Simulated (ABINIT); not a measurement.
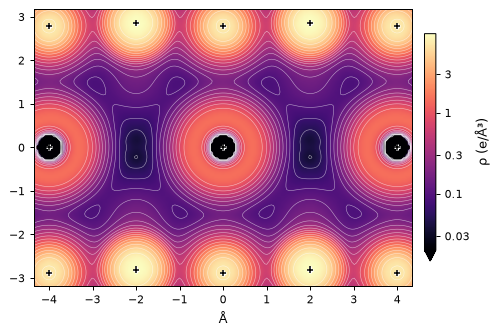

The valence electron density on a plane through atoms (crosses mark nuclei in the plane).

Theory: ABINIT 10.8.3, Kohn-Sham DFT of a periodic cell, LDA, JTH PAW LDA v2.0.

Candidates:
A. MgO$_{2}$, a = 4.83 Å, b = 4.83 Å, c = 4.83 Å, α = 90.00°, β = 90.00°, γ = 90.00°. Space group Pa-3; a cell that goes back to a database of computed crystals (as listed there, or changed since), not necessarily the ambient phase; not relaxed (largest force 0.6 eV/Å); computed pressure about −5 GPa in this cell.
B. BaTiO$_{3}$, a = 4.00 Å, b = 4.00 Å, c = 4.02 Å, α = 90.00°, β = 90.00°, γ = 90.00°. Space group P4mm; not relaxed (largest force 0.6 eV/Å); computed pressure about −7 GPa in this cell.

> Which system is this?

Candidate B: BaTiO$_{3}$ on the (011) plane of the conventional cell, which holds Ba, Ti and O. Ba–O (2.79 Å): the density is about 0.21 e/Å³ at the midpoint. Ti–O (2.00 Å): ρ is about 0.63 e/Å³ halfway.

Cost: of two timed runs behind this (LDA single point; inputs of 5 to 12 atoms), the shorter needed 17 s of wall time and the longer 23 s, on one thread of Arm Neoverse V1. Launch command: `abinit run.abi > log 2>&1`. The hosts were shared, so the times are rough.
